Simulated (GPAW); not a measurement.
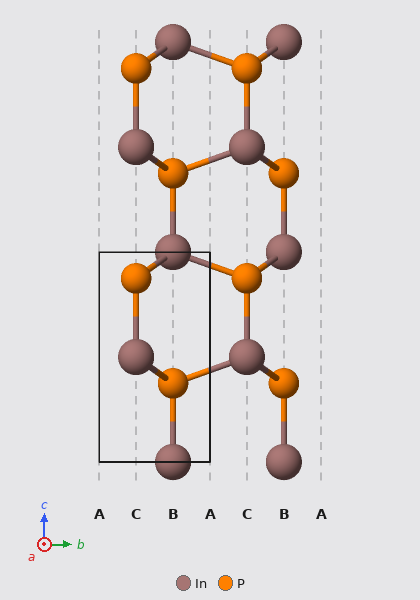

The picture looks along a close-packed row of the hexagonal mesh; c points upwards. The dashed lines mark the three columns A (0, 0), B (1/3, 2/3) and C (2/3, 1/3). The sequence starts with the first layer at or above the cell's origin.

InP. Coordinates: a cell listed in the Materials Project, as set up for an electronic-structure calculation.

**Read off the stacking sequence over one period.**

In(B) – P(B) – In(C) – P(C) (four layers in 6.84 Å).

**How are the P layers alone stacked?**

P layers alone: BC, the hexagonal close-packed type.

**Which positions between or in the P layers do the other atoms fill?**

In: two tetrahedral sites (per hexagonal cell).

**What short polytype symbol fits?**

Polytype symbol 2H, the symbol of a tetrahedral polytype (number of double layers in the repeat and lattice).

A run of the PBE single point behind this (4 atoms in its input) needed 59 s on one thread of Arm Neoverse V1. The host was shared with other jobs, which can slow a run.
